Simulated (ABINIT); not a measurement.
## GdTe: geometry relaxation (part 3 of 3)

The same run, continued: GdTe (2 atoms in the cell); Kohn-Sham DFT of a periodic cell, PBEsol, JTH PAW PBE v2.0, spin-polarised (ABINIT 10.8.3); cutoff 544.23 eV, 5×5×5 k-mesh, fermi-dirac of 0.05 eV, collinear spins. The structure derives from a Materials Project entry.

Geometry of the input (Å; fractional positions):
```
0.0000  3.1129  3.1129
3.1129  0.0000  3.1129
3.1129  3.1129  0.0000
Gd 0.0000  0.0000  0.0000
Te 0.5000  0.5000  0.5000
```

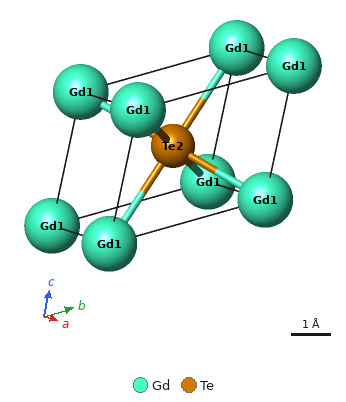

Fig. 1: The geometry at step 2 of the log (ball-and-stick view of the cell of the calculation, seen slightly off an axis; atoms are numbered from 1 in the order of the input).

## What the program printed, continued
```
 ------------------------------------------------------------------------------------------------------------
  Sum:                12.747496     5.987388     18.734883     6.760108
 Total magnetization (from the atomic spheres):                6.760108
 Total magnetization (exact up - dn):                          6.817722

---OUTPUT-----------------------------------------------------------------------

 Cartesian coordinates (xcart) [bohr]
  0.00000000000000E+00  0.00000000000000E+00  0.00000000000000E+00
  5.80902121591485E+00  5.80902121591485E+00  5.80902121591485E+00
 Reduced coordinates (xred)
  0.00000000000000E+00  0.00000000000000E+00  0.00000000000000E+00
  5.00000000000000E-01  5.00000000000000E-01  5.00000000000000E-01
 Cartesian forces (fcart) [Ha/bohr]; max,rms= 0.00000E+00 0.00000E+00 (free atoms)
 -0.00000000000000E+00 -0.00000000000000E+00 -0.00000000000000E+00
 -0.00000000000000E+00 -0.00000000000000E+00 -0.00000000000000E+00
 Gradient of E wrt nuclear positions in reduced coordinates (gred)
  0.00000000000000E+00  0.00000000000000E+00  0.00000000000000E+00
  0.00000000000000E+00  0.00000000000000E+00  0.00000000000000E+00
 Scale of Primitive Cell (acell) [bohr]
  8.21519658765983E+00  8.21519658765984E+00  8.21519658765983E+00
 Real space primitive translations (rprimd) [bohr]
  0.00000000000000E+00  5.80902121591485E+00  5.80902121591485E+00
  5.80902121591486E+00  0.00000000000000E+00  5.80902121591486E+00
  5.80902121591485E+00  5.80902121591485E+00  0.00000000000000E+00
 Unitary Cell Volume (ucvol) [Bohr^3]=  3.92047675793902E+02
 Angles (23,13,12)= [degrees]
  6.00000000000000E+01  6.00000000000000E+01  6.00000000000000E+01
 Lengths [Bohr]
  8.21519658765983E+00  8.21519658765984E+00  8.21519658765983E+00
 Stress tensor in cartesian coordinates (strten) [Ha/bohr^3]
 -3.27460268806368E-06  0.00000000000000E+00  0.00000000000000E+00
  0.00000000000000E+00 -3.27460268805327E-06  0.00000000000000E+00
  0.00000000000000E+00  0.00000000000000E+00 -3.27460268808449E-06
 Total energy (etotal) [Ha]= -1.20988861351651E+02

 Difference of energy with previous step (new-old):
           Absolute (Ha)=-3.57330E-04
           Relative     =-2.95341E-06

--- Iteration: ( 4/50) Internal Cycle: (1/1)
--------------------------------------------------------------------------------

---SELF-CONSISTENT-FIELD CONVERGENCE--------------------------------------------

--- !BeginCycle
iteration_state: {dtset: 1, itime: 4, icycle: 1, }
solver: {iscf: 17, nstep: 80, nline: 4, wfoptalg: 10, }
tolerances: {tolvrs: 1.00E-10, }
...

     iter   Etot(hartree)      deltaE(h)  residm     nres2   difmagsph maxmagsph
 ETOT  1  -120.98899452301    -1.210E+02 3.522E-06 5.551E-02 6.812E+00 6.812E+00
 ETOT  2  -120.98931705856    -3.225E-04 3.559E-06 1.734E-01 5.893E-02 6.753E+00
 ETOT  3  -120.98885329794     4.638E-04 1.303E-03 7.841E-04 4.380E-02 6.796E+00
 ETOT  4  -120.98886171997    -8.422E-06 3.293E-06 5.062E-04 3.008E-03 6.793E+00
 ETOT  5  -120.98886271755    -9.976E-07 1.233E-06 4.104E-04 1.368E-03 6.792E+00
 ETOT  6  -120.98886373041    -1.013E-06 3.795E-07 6.341E-04 7.795E-04 6.791E+00
 ETOT  7  -120.98886229578     1.435E-06 2.842E-06 2.317E-05 1.681E-03 6.793E+00
 ETOT  8  -120.98886231731    -2.153E-08 6.527E-08 4.713E-06 2.474E-04 6.793E+00
 ETOT  9  -120.98886234139    -2.408E-08 1.804E-09 4.104E-06 3.816E-05 6.793E+00
 ETOT 10  -120.98886234747    -6.086E-09 1.849E-08 1.246E-06 1.169E-04 6.793E+00
 ETOT 11  -120.98886235431    -6.831E-09 1.060E-09 3.319E-06 6.097E-05 6.793E+00
 ETOT 12  -120.98886234380     1.051E-08 3.494E-09 3.573E-07 3.252E-05 6.793E+00
 ETOT 13  -120.98886234389    -9.349E-11 2.943E-10 6.743E-08 1.382E-05 6.793E+00
 ETOT 14  -120.98886234374     1.537E-10 1.504E-10 8.499E-09 1.447E-05 6.793E+00
 ETOT 15  -120.98886234376    -2.017E-11 2.542E-11 8.611E-10 5.458E-06 6.793E+00
 ETOT 16  -120.98886234377    -1.006E-11 2.593E-11 2.211E-09 5.880E-06 6.793E+00
 ETOT 17  -120.98886234376     6.764E-12 1.138E-11 1.964E-11 3.992E-06 6.793E+00

 At SCF step   17       nres2   =  1.96E-11 < tolvrs=  1.00E-10 =>converged.

 Cartesian components of stress tensor (hartree/bohr^3)
  sigma(1 1)=  1.60647251E-07  sigma(3 2)=  0.00000000E+00
  sigma(2 2)=  1.60647251E-07  sigma(3 1)=  0.00000000E+00
  sigma(3 3)=  1.60647251E-07  sigma(2 1)=  0.00000000E+00

--- !ResultsGS
iteration_state: {dtset: 1, itime: 4, icycle: 1, }
comment   : Summary of ground state results
lattice_vectors:
- [  0.0000000,   5.8121721,   5.8121721, ]
- [  5.8121721,   0.0000000,   5.8121721, ]
- [  5.8121721,   5.8121721,   0.0000000, ]
lattice_lengths: [   8.21965,    8.21965,    8.21965, ]
lattice_angles: [ 60.000,  60.000,  60.000, ] # degrees, (23, 13, 12)
lattice_volume:   3.9268597E+02
convergence: {deltae:  6.764E-12, res2:  1.964E-11, residm:  1.138E-11, diffor: null, }
etotal    :  -1.20988862E+02
entropy   :   0.00000000E+00
fermie    :  -4.79168579E-02
cartesian_stress_tensor: # hartree/bohr^3
- [  1.60647251E-07,   0.00000000E+00,   0.00000000E+00, ]
- [  0.00000000E+00,   1.60647251E-07,   0.00000000E+00, ]
- [  0.00000000E+00,   0.00000000E+00,   1.60647251E-07, ]
pressure_GPa:  -4.7264E-03
xred      :
- [  0.0000E+00,   0.0000E+00,   0.0000E+00, Gd]
- [  5.0000E-01,   5.0000E-01,   5.0000E-01, Te]
cartesian_forces: # hartree/bohr
- [ -0.00000000E+00,  -0.00000000E+00,  -0.00000000E+00, ]
- [ -0.00000000E+00,  -0.00000000E+00,  -0.00000000E+00, ]
force_length_stats: {min:   0.00000000E+00, max:   0.00000000E+00, mean:   0.00000000E+00, }
...

 Integrated electronic and magnetization densities in atomic spheres:
 ------------------------------------------------------------------------------------------------------------
 Radius=ratsph(iatom), smearing ratsm=  0.0000. Diff(up-dn)=approximate z local magnetic moment.
    Atom    Radius    up_density   dn_density  Total(up+dn)  Diff(up-dn)
    1 Gd   2.51209    11.142455     4.349391     15.491846     6.793064
    2 Te   2.31107     1.607574     1.640562      3.248136    -0.032989
 ------------------------------------------------------------------------------------------------------------
  Sum:                12.750029     5.989953     18.739982     6.760075
 Total magnetization (from the atomic spheres):                6.760075
 Total magnetization (exact up - dn):                          6.817752

---OUTPUT-----------------------------------------------------------------------

 Cartesian coordinates (xcart) [bohr]
  0.00000000000000E+00  0.00000000000000E+00  0.00000000000000E+00
  5.81217206044249E+00  5.81217206044249E+00  5.81217206044249E+00
 Reduced coordinates (xred)
  0.00000000000000E+00  0.00000000000000E+00  0.00000000000000E+00
  5.00000000000000E-01  5.00000000000000E-01  5.00000000000000E-01
 Cartesian forces (fcart) [Ha/bohr]; max,rms= 0.00000E+00 0.00000E+00 (free atoms)
 -0.00000000000000E+00 -0.00000000000000E+00 -0.00000000000000E+00
 -0.00000000000000E+00 -0.00000000000000E+00 -0.00000000000000E+00
 Gradient of E wrt nuclear positions in reduced coordinates (gred)
  0.00000000000000E+00  0.00000000000000E+00  0.00000000000000E+00
  0.00000000000000E+00  0.00000000000000E+00  0.00000000000000E+00
 Scale of Primitive Cell (acell) [bohr]
  8.21965255472375E+00  8.21965255472375E+00  8.21965255472375E+00
 Real space primitive translations (rprimd) [bohr]
  0.00000000000000E+00  5.81217206044249E+00  5.81217206044249E+00
  5.81217206044249E+00  0.00000000000000E+00  5.81217206044249E+00
  5.81217206044249E+00  5.81217206044249E+00  0.00000000000000E+00
 Unitary Cell Volume (ucvol) [Bohr^3]=  3.92685968221643E+02
 Angles (23,13,12)= [degrees]
  6.00000000000000E+01  6.00000000000000E+01  6.00000000000000E+01
 Lengths [Bohr]
  8.21965255472375E+00  8.21965255472375E+00  8.21965255472375E+00
 Stress tensor in cartesian coordinates (strten) [Ha/bohr^3]
  1.60647251088580E-07  0.00000000000000E+00  0.00000000000000E+00
  0.00000000000000E+00  1.60647251088580E-07  0.00000000000000E+00
  0.00000000000000E+00  0.00000000000000E+00  1.60647251078172E-07
 Total energy (etotal) [Ha]= -1.20988862343763E+02

 Difference of energy with previous step (new-old):
           Absolute (Ha)=-9.92112E-07
           Relative     =-8.20003E-09

 At Broyd/MD step   4, gradients are converged :
  max grad (force/stress) = 1.6065E-05 < tolmxf= 2.0000E-05 ha/bohr (free atoms)

================================================================================

 ----iterations are completed or convergence reached----

 Mean square residual over all n,k,spin=   91.270E-14; max=  11.377E-12
 reduced coordinates (array xred) for    2 atoms
       0.000000000000      0.000000000000      0.000000000000
       0.500000000000      0.500000000000      0.500000000000
 rms dE/dt=  0.0000E+00; max dE/dt=  0.0000E+00; dE/dt below (all hartree)
    1       0.000000000000      0.000000000000      0.000000000000
    2       0.000000000000      0.000000000000      0.000000000000

 cartesian coordinates (angstrom) at end:
    1      0.00000000000000     0.00000000000000     0.00000000000000
    2      3.07566899814673     3.07566899814673     3.07566899814673

 cartesian forces (hartree/bohr) at end:
    1     -0.00000000000000    -0.00000000000000    -0.00000000000000
    2     -0.00000000000000    -0.00000000000000    -0.00000000000000
 frms,max,avg= 0.0000000E+00 0.0000000E+00   0.000E+00  0.000E+00  0.000E+00 h/b

 cartesian forces (eV/Angstrom) at end:
    1     -0.00000000000000    -0.00000000000000    -0.00000000000000
    2     -0.00000000000000    -0.00000000000000    -0.00000000000000
 frms,max,avg= 0.0000000E+00 0.0000000E+00   0.000E+00  0.000E+00  0.000E+00 e/A
 length scales=  8.219652554724  8.219652554724  8.219652554724 bohr
              =  4.349652810550  4.349652810550  4.349652810550 angstroms
 Fermi (or HOMO) energy (hartree) =  -0.04792   Average Vxc (hartree)=  -0.37243
 Magnetization (Bohr magneton)=  6.81776194E+00
 Total spin up =  1.54088810E+01   Total spin down =  8.59111903E+00
 Eigenvalues (hartree) for nkpt=  10  k points, SPIN UP:
 kpt#   1, nband= 21, wtk=  0.00800, kpt=  0.0000  0.0000  0.0000 (reduced coord)
  -1.72600   -0.89807   -0.89807   -0.89807   -0.52666   -0.22236   -0.22236   -0.22236
  -0.21682   -0.21557   -0.21557   -0.21557   -0.11162   -0.11162   -0.11162   -0.05677
  -0.05677   -0.05677   -0.03326   -0.03326    0.00415
      occupation numbers for kpt#   1
   1.00000    1.00000    1.00000    1.00000    1.00000    1.00000    1.00000    1.00000
   1.00000    1.00000    1.00000    1.00000    1.00000    1.00000    1.00000    0.99200
   0.99200    0.99200    0.00034    0.00034    0.00000
 prteigrs : prtvol=0 or 1, do not print more k-points.

 Eigenvalues (hartree) for nkpt=  10  k points, SPIN DOWN:
 kpt#   1, nband= 21, wtk=  0.00800, kpt=  0.0000  0.0000  0.0000 (reduced coord)
  -1.61526   -0.81746   -0.81746   -0.81746   -0.52550   -0.13121   -0.13121   -0.13121
  -0.03887   -0.03795   -0.03795   -0.03795   -0.03050   -0.03050   -0.03050   -0.01662
  -0.01662   -0.01662   -0.00957   -0.00957    0.01225
      occupation numbers for kpt#   1
   1.00000    1.00000    1.00000    1.00000    1.00000    1.00000    1.00000    1.00000
   0.00721    0.00438    0.00438    0.00438    0.00008    0.00008    0.00008    0.00000
   0.00000    0.00000    0.00000    0.00000    0.00000
 prteigrs : prtvol=0 or 1, do not print more k-points.

--- !EnergyTerms
iteration_state     : {dtset: 1, itime: 4, icycle: 1, }
comment             : Components of total free energy in Hartree
kinetic             :  1.40684089835771E+01
hartree             :  3.23375630449848E+01
xc                  : -9.79640372851499E+00
Ewald energy        : -8.11199595519386E+01
psp_core            :  1.18121237115024E+01
local_psp           : -7.27191755443908E+01
PAW spherical_terms : -1.55708158430291E+01
internal            : -1.20988258927809E+02
'-kT*entropy'       : -6.06068049784626E-04
total_energy        : -1.20988864995859E+02
total_energy_eV     : -3.29227473686517E+03
...

--- !EnergyTermsDC
iteration_state     : {dtset: 1, itime: 4, icycle: 1, }
comment             : '"Double-counting" decomposition of free energy'
band_energy         : -1.22662731980180E+01
Ewald energy        : -8.11199595519386E+01
psp_core            :  1.18121237115024E+01
xc_dc               : -3.15878101414435E+01
PAW spherical_terms : -7.82633709581518E+00
internal            : -1.20988256275713E+02
'-kT*entropy'       : -6.06068049784626E-04
total_energy_dc     : -1.20988862343763E+02
total_energy_dc_eV  : -3.29227466469795E+03
...

--- !EnergyTermsWithPAWCore
iteration_state     : {dtset: 1, itime: 4, icycle: 1, }
comment             : 'Components of total free energy, including PAW core contributions'
Total energy        : -1.80596624023349E+04
Total energy DC     : -1.80596623996828E+04
Total energy (eV)   : -4.91428449101957E+05
Total energy DC (eV): -4.91428449029789E+05
...

 Cartesian components of stress tensor (hartree/bohr^3)
  sigma(1 1)=  1.60647251E-07  sigma(3 2)=  0.00000000E+00
  sigma(2 2)=  1.60647251E-07  sigma(3 1)=  0.00000000E+00
  sigma(3 3)=  1.60647251E-07  sigma(2 1)=  0.00000000E+00

-Cartesian components of stress tensor (GPa)         [Pressure= -4.7264E-03 GPa]
- sigma(1 1)=  4.72640531E-03  sigma(3 2)=  0.00000000E+00
- sigma(2 2)=  4.72640531E-03  sigma(3 1)=  0.00000000E+00
- sigma(3 3)=  4.72640531E-03  sigma(2 1)=  0.00000000E+00

== END DATASET(S) ==============================================================
================================================================================

 -outvars: echo values of variables after computation  --------
            acell      8.2196525547E+00  8.2196525547E+00  8.2196525547E+00 Bohr
           etotal     -1.2098886234E+02
            fcart     -0.0000000000E+00 -0.0000000000E+00 -0.0000000000E+00
                      -0.0000000000E+00 -0.0000000000E+00 -0.0000000000E+00
            rprim      0.0000000000E+00  7.0710678119E-01  7.0710678119E-01
                       7.0710678119E-01  0.0000000000E+00  7.0710678119E-01
                       7.0710678119E-01  7.0710678119E-01  0.0000000000E+00
           strten      1.6064725109E-07  1.6064725109E-07  1.6064725108E-07
                       0.0000000000E+00  0.0000000000E+00  0.0000000000E+00
           xangst      0.0000000000E+00  0.0000000000E+00  0.0000000000E+00
                       3.0756689981E+00  3.0756689981E+00  3.0756689981E+00
             xred      0.0000000000E+00  0.0000000000E+00  0.0000000000E+00
                       5.0000000000E-01  5.0000000000E-01  5.0000000000E-01
 Calculation completed.
```

## Trajectory as extended XYZ (Å, eV, eV/Å), 4 frames, from step=0 to step=3
```
2
Lattice="0.0000 3.1129 3.1129 3.1129 0.0000 3.1129 3.1129 3.1129 0.0000" Properties=species:S:1:pos:R:3:forces:R:3 step=0 energy=-3292.26045
Gd    0.0000    0.0000    0.0000    0.0000   0.0000   0.0000
Te    3.1129    3.1129    3.1129    0.0000   0.0000   0.0000
2
Lattice="0.0000 3.1064 3.1064 3.1064 0.0000 3.1064 3.1064 3.1064 0.0000" Properties=species:S:1:pos:R:3:forces:R:3 step=1 energy=-3292.26491
Gd    0.0000    0.0000    0.0000    0.0000   0.0000   0.0000
Te    3.1064    3.1064    3.1064    0.0000   0.0000   0.0000
2
Lattice="0.0000 3.0740 3.0740 3.0740 0.0000 3.0740 3.0740 3.0740 0.0000" Properties=species:S:1:pos:R:3:forces:R:3 step=2 energy=-3292.27464
Gd    0.0000    0.0000    0.0000    0.0000   0.0000   0.0000
Te    3.0740    3.0740    3.0740    0.0000   0.0000   0.0000
2
Lattice="0.0000 3.0757 3.0757 3.0757 0.0000 3.0757 3.0757 3.0757 0.0000" Properties=species:S:1:pos:R:3:forces:R:3 step=3 energy=-3292.27466
Gd    0.0000    0.0000    0.0000    0.0000   0.0000   0.0000
Te    3.0757    3.0757    3.0757    0.0000   0.0000   0.0000
```

## Results in brief

| quantity | value |
| --- | --- |
| outcome | converged |
| space group (tolerance 0.01 Å) | Fm-3m (225) |
| electrons treated | 24 |
| free energy | −3292.2747 eV |
| Fermi energy | −1.304 eV |
| gap on the k-point mesh | none (metallic) |
| net moment of the cell | 6.82 μB |
| pressure | 0.00 GPa |
| final volume | 58.19 Å³ |
| largest force (length of the vector) at the end | under 0.001 eV/Å |
| final cell | a = 4.350 Å, b = 4.350 Å, c = 4.350 Å, α = 60.00°, β = 60.00°, γ = 60.00° |
| hardware | 1 thread of Arm Neoverse V2, 24 GiB of memory available, shared host |
| wall time | 6.4 min |
| peak memory | 0.22 GiB |
